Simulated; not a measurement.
```
Fe Co
1.0
     2.80067    0.00000    0.00000
     0.00000    2.80067    0.00000
     0.00000    0.00000    2.80067
Fe Co
1 1
Cartesian
  1.4003 1.4003 1.4003
  0.0000 0.0000 0.0000
```

Space group Pm-3m; spin-polarised.

The calculation used an electronic-structure code, DFT, PBEsol, PAW with the program's default frozen-core files, scalar-relativistic; relaxation of cell and atoms.

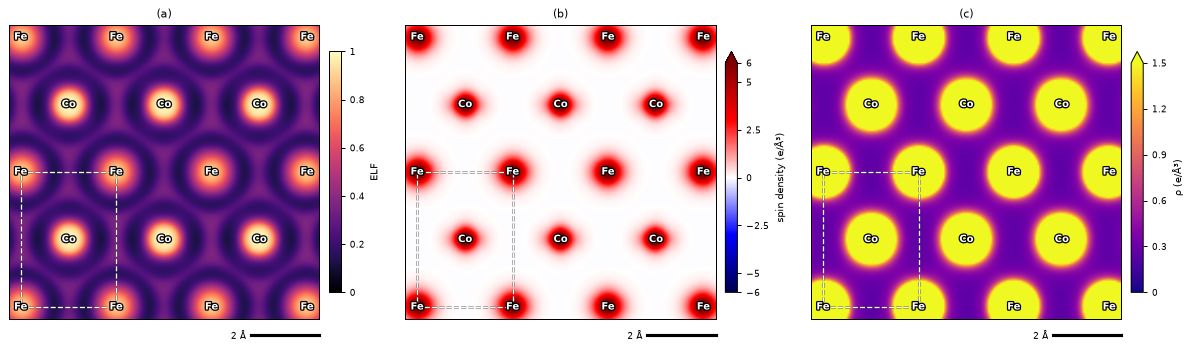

FeCo. (a) ELF; (b) spin density (up minus down); (c) valence pseudo-density on the (011) plane of the conventional cell.

Q: What do the fields say about this system?

A:
- Atoms in the plane: Fe and Co.
- Fe–Co (2.43 Å): ρ is about 0.37 e/Å³ halfway; the ELF is about 0.25 at the midpoint: no localised pair shows between them.
- Between the atoms the lowest density in this plane is 0.26 e/Å³.
- The features right at Fe and Co lie inside the PAW spheres, where the map follows smoothed inner orbitals and isn't to be read closely.
- The spin density sits on Fe: +2.7 μB; Co: +1.8 μB in one cell of 2 atoms: parallel moments (a ferromagnetic arrangement) in this solution. The cell of the calculation (2 atoms) carries 4.4 μB of net spin moment.

The PBEsol relaxation behind this (2 atoms in its input) took 22 s on 2 threads of Intel Xeon 6975P-C (Granite Rapids), with a peak memory of 0.46 GiB. The command was `dft run input.yaml --threads 2 --pin off --max-ram 6144MiB --backend cpu --events-out ev --progress --plain --runs-dir out`. The host was shared, so the time is rough. The program was a development build.
